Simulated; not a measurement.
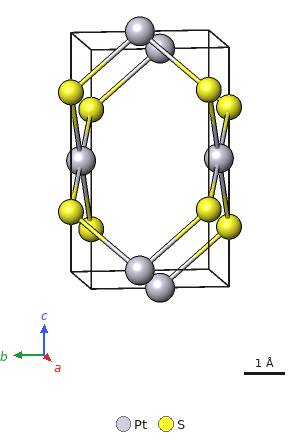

Lattice vibrations of a crystal of PtS, space group P4₂/mmc (No. 131), at the zone centre. Style: ball-and-stick. Shown: the cell of the calculation, from a free direction.

Computed with an electronic-structure code, DFT PBE, scalar-relativistic, plane waves, PAW. (plane-wave cutoff 420 eV; k-point mesh 10 × 10 × 6; occupations fixed; no spin polarisation)

Frequencies are those without the non-analytic (LO–TO) term.

Which optical modes does it have, at what frequencies, and is it stable there?

Answer. The calculation's cell holds 4 atoms, so there are 9 optical modes, in 6 levels. The optical modes span 2E_u + B₂u + E_g + A₂u + B₁g. No level is unstable.

| level | symmetry | frequency (cm⁻¹) | activity |
| --- | --- | --- | --- |
| 1 | E_u | 105 | infrared-active |
| 2 | B₂u | 160 | silent |
| 3 | E_g | 306 | Raman-active |
| 4 | A₂u | 387 | infrared-active |
| 5 | E_u | 390 | infrared-active |
| 6 | B₁g | 454 | Raman-active |

The displacement patterns (one member of each degenerate set):

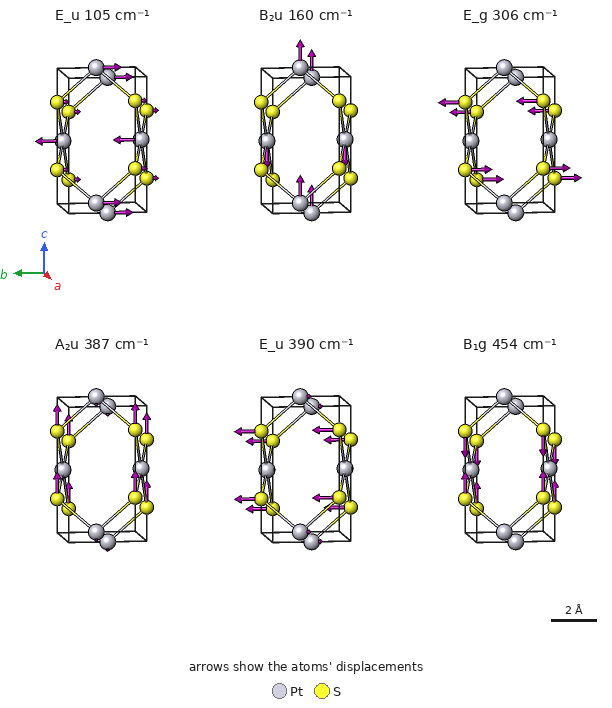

A run of the PBE phonon calculation behind this took 22 min of wall time on one thread of Arm Neoverse V2, with a peak memory of 2.1 GiB. Launch command: `dft run input.yaml --threads 1 --pin off --max-ram 2560MiB --backend cpu --events-out ev --progress --plain --runs-dir out`. The host was shared, and the program was a development build.
